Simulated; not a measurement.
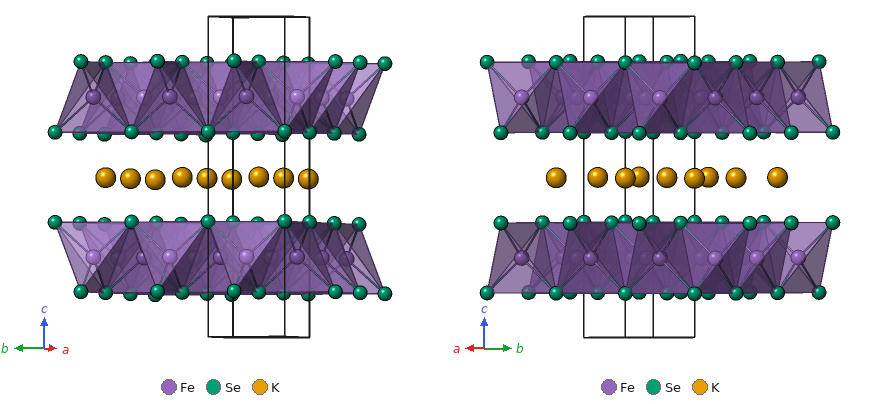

Polyhedra are drawn about Fe (bonds: Fe–Se below 2.8 Å); other atoms are plain spheres. Two views of the same piece.

The compound is KFe₂Se₂ (space group I4/mmm, No. 139), taken as the input geometry of an electronic-structure calculation (not necessarily at equilibrium).

Sharing among the drawn polyhedra:

```
site         polyhedron  corner-sharing neighbours  edge-sharing  face-sharing  bond (Å)
  Fe  FeSe4 tetrahedron                          4             4             0      2.49
```

They form layers of corner- and edge-sharing tetrahedra parallel to (001). Their corner atoms also have K as close neighbours (those links are not drawn).

A run of the calculation behind this (5 atoms in its input, 3 SCF iterations) needed 8.6 min of wall time on one thread of Arm Neoverse V1. The host was shared, and the program was a development build.
